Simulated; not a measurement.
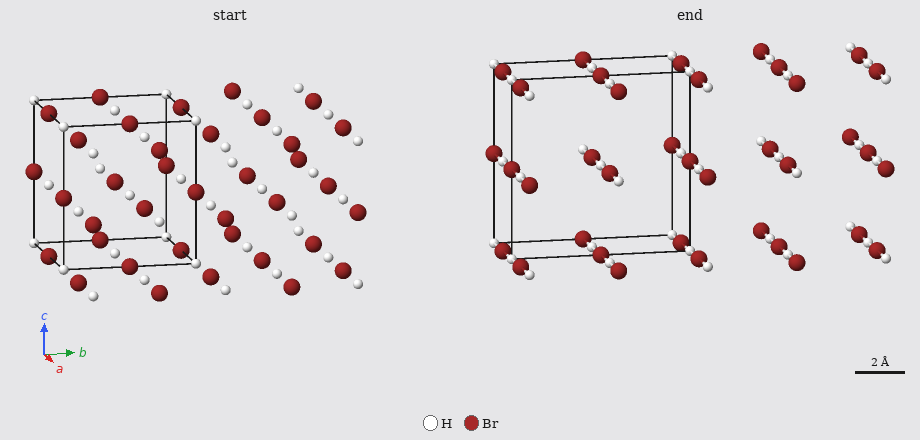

The structure of crystalline HBr (set up in Fmmm) before (left) and after (right) a relaxation, at one scale.

The picture is a ball-and-stick view of the conventional cell (4 times the calculation's cell), repeated 2 × 2 × 1 with one cell outlined, seen slightly off an axis. Lengths and directions refer to the drawn axes.

The calculation used an electronic-structure code, DFT r2SCAN, scalar-relativistic, plane waves, PAW. Set-up: plane-wave cutoff 500 eV; k-point mesh 12 × 12 × 12; occupations gaussian; smearing width 0.1 eV; no spin polarisation; cell and atoms relaxed; force threshold 0.005 eV/Å; at most 80 steps.

### Summarise the run.

After 20 accepted moves (22 points after the start) the energy has fallen by 1214 meV per atom. All forces vanish by symmetry, so only the cell relaxes. Pressure: −8.01 GPa at the start and 0.00 GPa at the end. The SCF was repeated twice at an unchanged geometry on a basis and grid sized afresh for the cell, which shifted the energy by 4.4 meV per atom at most. No atom moves by more than 0.005 Å relative to the cell. The volume changes by +1.5 %, with a 5.555 → 3.337 Å (−39.9 %), b 5.640 → 7.594 Å (+34.7 %), c 6.063 → 7.606 Å (+25.5 %). Near-neighbour distances that change, for instance: Br–Br 5.555 → 3.337 Å, Br–H 2.777 → 1.669 Å. New near contacts form: Br–H (2.78 → 1.67 Å). The space group (tolerance 0.01 Å) goes from Fmmm (No. 69) to I4/mmm (No. 139). The run took about 4 core-minutes on a shared host.
